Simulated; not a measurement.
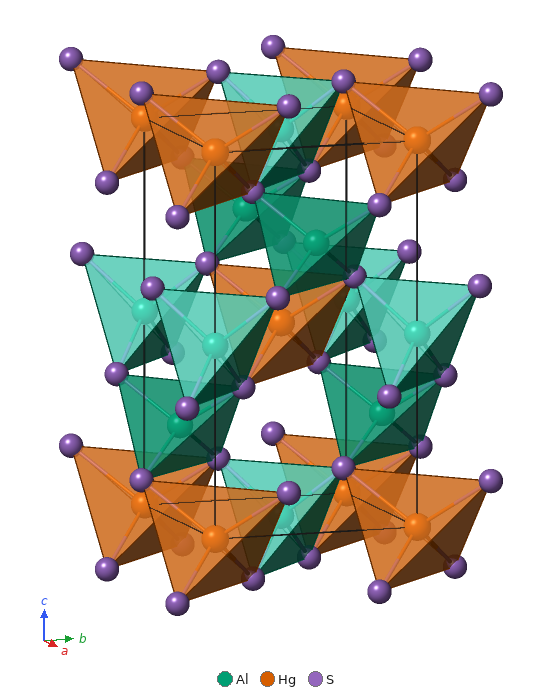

View slightly off an axis, drawn as a polyhedral model. Thin lines show the conventional unit cell, with boundary atoms drawn in all their periodic places. Some atoms of the next cells are drawn as well.

Al2HgS4, space group I-4 (No. 82), a = 5.580 Å, b = 5.580 Å, c = 10.235 Å, α = 90.00°, β = 90.00°, γ = 90.00°. Its origin is a structure listed in the Materials Project. Earlier steps of the study may have refined or changed the cell and positions. A calculation with the program used it as input.

This one geometry was computed with an electronic-structure code (DFT, plane waves, PAW) at six levels of theory: PBE, r2SCAN, r2SCAN0, LDA, dielectric-dependent PBE0 (fraction 1/eps_inf of PBE) and PBE0. It was relaxed beforehand with r2SCAN.

Which level gives the highest pressure at this volume, and what does that say about its equilibrium volume?

Answer. Highest: PBE (1.7 GPa), which points to the largest equilibrium volume. Lowest, with the smallest volume: LDA (-2.5 GPa). Levels within 0.5 GPa of each other can't be told apart.

How does the band gap change with the level of theory?

Answer. LDA: a gap of 1.90 eV, indirect; PBE: a gap of 2.11 eV, indirect; r2SCAN: a gap of 2.49 eV, indirect; dielectric-dependent PBE0 (fraction 1/eps_inf of PBE): a gap of 3.29 eV, indirect; PBE0: a gap of 3.83 eV, indirect; r2SCAN0: a gap of 4.07 eV, indirect.

Collect the results in a table.

Answer.
| level | cutoff (eV) | k-mesh of the run's cell | gap (eV) | pressure (GPa) |
| --- | --- | --- | --- | --- |
| PBE | 420 | 6×6×6 | 2.11 | 1.7 |
| r2SCAN | 500 | 6×6×6 | 2.49 | 0.0 |
| r2SCAN0 | 500 | 4×4×4 | 4.07 | -1.0 |
| LDA | 420 | 6×6×6 | 1.90 | -2.5 |
| dielectric-dependent PBE0 (fraction 1/eps_inf of PBE) | 420 | 4×4×4 | 3.29 | 0.4 |
| PBE0 | 420 | 4×4×4 | 3.83 | -0.2 |

Gaps are taken on the k-mesh, the band path or extra points of each run.

Timing: 6 timed runs behind this (inputs of 7 atoms) needed 8.1 s to 2.3 min of wall time each (median 30 s), on 2 threads of AMD EPYC 7R13 (Zen 3), plus one NVIDIA H100 GPU for 3 of the runs. Among them: LDA single point, 8.1 s on 2 threads; PBE band structure, 12 s on 2 threads; r2SCAN single point, 18 s on 2 threads; PBE0 single point, 42 s on one NVIDIA H100 GPU, with 2 threads; r2SCAN0 single point, 64 s on one NVIDIA H100 GPU, with 2 threads. The times give a sense of scale, and aren't a controlled comparison. The hosts were shared, so the times are rough. The program was a development build.
